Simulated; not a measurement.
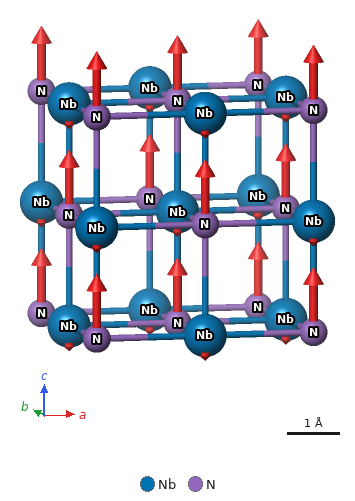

One vibrational mode of crystalline NbN relaxed at −3 GPa at the zone centre. The red arrows are the displacements of the atoms (eigenvector over the root of the mass), of arbitrary overall length and sign. The picture is a ball-and-stick view of the conventional cell (4 times the calculation's cell), seen slightly off an axis. Lengths and directions refer to the drawn axes.

The calculation used an electronic-structure code, DFT LDA, scalar-relativistic, plane waves, PAW.

The input:
```yaml
crystal:
  lattice:
    - [0.0, 2.1849369073, 2.1849369073]
    - [2.1849369073, 0.0, 2.1849369073]
    - [2.1849369073, 2.1849369073, 0.0]
  atoms:
    - { symbol: Nb, position: [0.5, 0.5, 0.5] }
    - { symbol: "N", position: [0.0, 0.0, 0.0] }
basis:
  ecutwfc: 420
kpoints:
  mp_grid: { grid: [16, 16, 16] }
hamiltonian:
  xc: lda
scf:
  occupations: { method: fermi_dirac, width: 0.15 }
output:
  eigenvalues: true
phonons:
  method: dfpt
  eigenvectors: true
```

Run as
```bash
dft run input.yaml --threads 1 --pin off --max-ram 3072MiB --backend cpu --events-out ev --progress --plain --runs-dir out
```

The frequencies depend somewhat on the k-mesh and the smearing.

**Give the symmetry, activity and frequency of this mode.**

This is the T₁u mode (triply degenerate; one member of the set is drawn) at 410 cm⁻¹, the only optical level, infrared-active by symmetry. The N sublattice moves against the Nb sublattice, along c; it stretches the shortest N–Nb bonds (2.18 Å); the kinetic energy is shared as N 87 %, Nb 13 %. The crystal is a metal, so free carriers screen the infrared response.

The LDA phonon run behind this took 25 s of wall time on one thread of Arm Neoverse V2, with a peak memory of 0.55 GiB. The host was shared with other jobs. The program was a development build.
